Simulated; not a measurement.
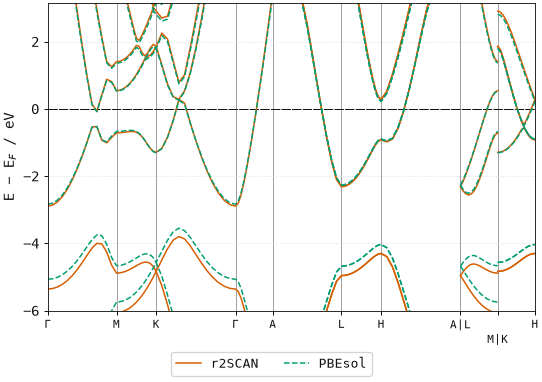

Band structures of hcp Tl, space group P6_3/mmc (No. 194), 2 atoms in the cell (a = 3.456 Å, c = 5.525 Å (hexagonal axes)), by two methods on the same cell. Each is counted from its own Fermi level.

What changes from one method to the other?

Both give a metal. Levels within 1 eV of the Fermi level in either run differ by 0.03 eV on average and by 0.08 eV at most (between K and H). Filled levels 1 to 5 eV under it lie 0.17 eV deeper on average in r2SCAN than in PBEsol.

Settings. r2SCAN: built-in PAW, no spin polarisation, no spin-orbit coupling, 9×9×5 k mesh, 500 eV cutoff, Fermi-Dirac smearing of 0.05 eV. PBEsol: built-in PAW, no spin polarisation, no spin-orbit coupling, 9×9×5 k mesh, 420 eV cutoff, Fermi-Dirac smearing of 0.05 eV.

Bands are joined in order of energy. Spin-orbit coupling is left out, which matters for Tl. The PAW data sets were made with another functional.

Wall-clock times with 2 atoms in the input: PBEsol band structure, 0.99 s on 2 threads of AMD EPYC 9R45 (Zen 5); r2SCAN band structure, 10 s on 2 threads of Arm Neoverse N1. The times give a sense of scale, and aren't a controlled comparison. The hosts were shared, and the program was a development build.
